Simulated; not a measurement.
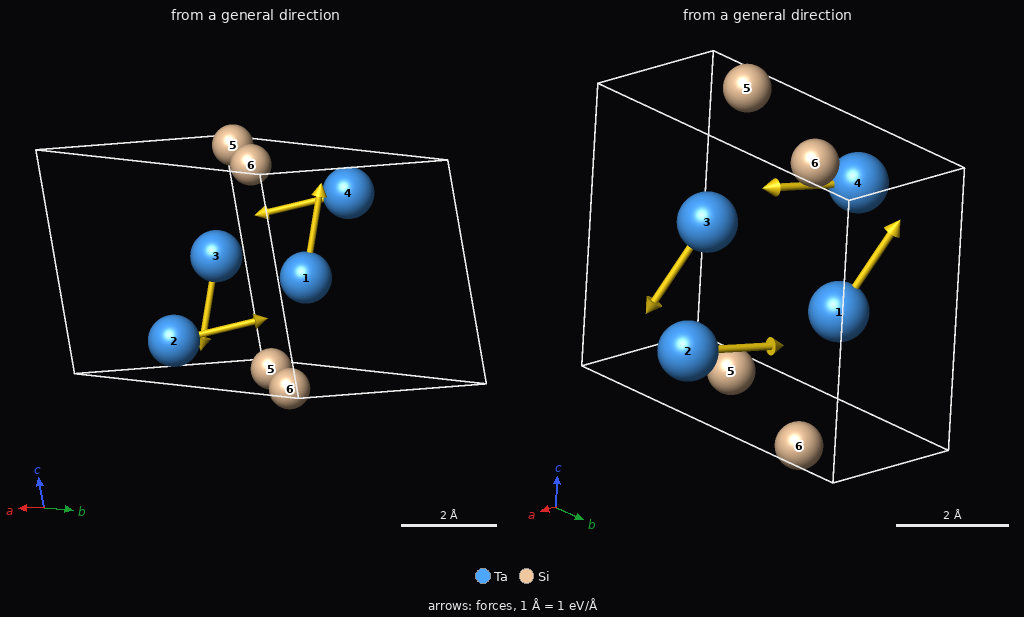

The crystal in a spheres-only representation, seen from two general directions. One simulation cell is framed, with atoms on its boundary repeated. The arrows are the computed forces on the atoms.

System: Ta2Si. Electronic-structure method: DFT PBE, scalar-relativistic, plane waves, PAW. Parameters: plane-wave cutoff 420 eV, a 12×12×12 grid in reciprocal space, Gaussian smearing of 0.15 eV, no spin polarisation.

Question: Has this structure been optimised to equilibrium?

Answer: No. The atoms still feel forces of up to about 1.5 eV/Å, far above a usual threshold of 0.01 to 0.03 eV/Å.

Question: Name the atom under the greatest force.

Answer: All Ta atoms, about 1.5 eV/Å.

The initial geometry was a structure listed in the Materials Project. The cell was then strained or its atoms displaced on purpose. It was run through an electronic-structure code as a DFT input.

Time and hardware: the PBE single point behind this (6 atoms in its input) needed 64 s of wall time on one thread of Arm Neoverse V2, with a peak memory of 0.82 GiB. The host was shared with other jobs. The program was a development build.
